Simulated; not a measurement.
System: CdO₂, space group Pa-3 (No. 205).

Starting cell:
```
Cd O
1.0
     5.29927    0.00000    0.00000
     0.00000    5.29927    0.00000
     0.00000    0.00000    5.29927
Cd O
4 8
Cartesian
  2.6496 0.0000 0.0000
  0.0000 0.0000 2.6496
  0.0000 2.6496 0.0000
  2.6496 2.6496 2.6496
  0.4269 2.2228 3.0765
  2.2228 3.0765 0.4269
  3.0765 0.4269 2.2228
  4.8724 4.8724 4.8724
  0.4269 0.4269 0.4269
  2.2228 4.8724 3.0765
  3.0765 2.2228 4.8724
  4.8724 3.0765 2.2228
```

Computed with an electronic-structure code: perturbation theory at the zone centre of a relaxed insulator, optical modes (intensities summed over a level), dielectric tensors and Born charges, a negative frequency is imaginary, spin-unpolarised plane waves. Level: PBEsol.

- periodic directions: 3
- potentials: PAW
- wave cutoff: 420 eV
- k mesh: 4×4×4

Predict the infrared spectrum of the zone-centre phonons.

The strongest infrared line is at 222.5 cm⁻¹, followed by 299.9 (68 % of it) and 351.5 (10 % of it).

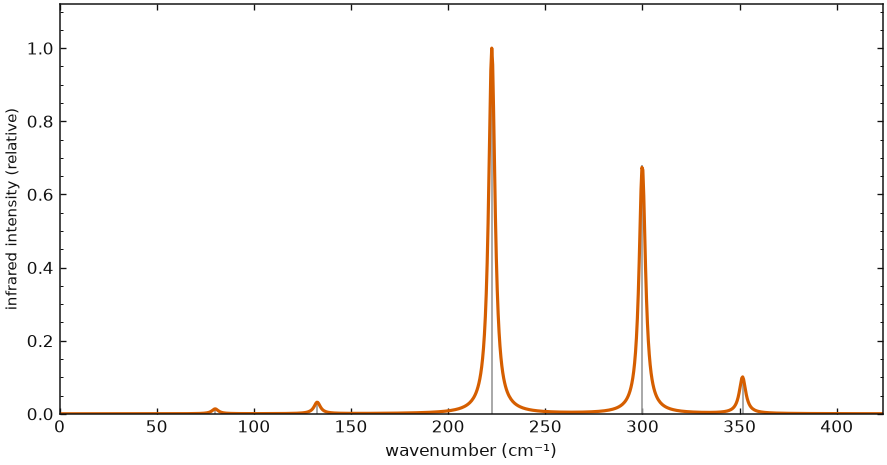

Lines are broadened by Lorentzians of 4 cm⁻¹ full width; the spectrum is scaled to its strongest line. These are zero-field (TO) frequencies; inactive modes don't show.

Limits of the calculation: empty bands loosely converged; reference bands not vouched for.

Time and hardware: the PBEsol phonon run behind this took 83 s (wall time) on one NVIDIA H100 GPU, with 2 threads of AMD EPYC 7R13 (Zen 3). The host was shared, so the time is rough. The program was a development build.
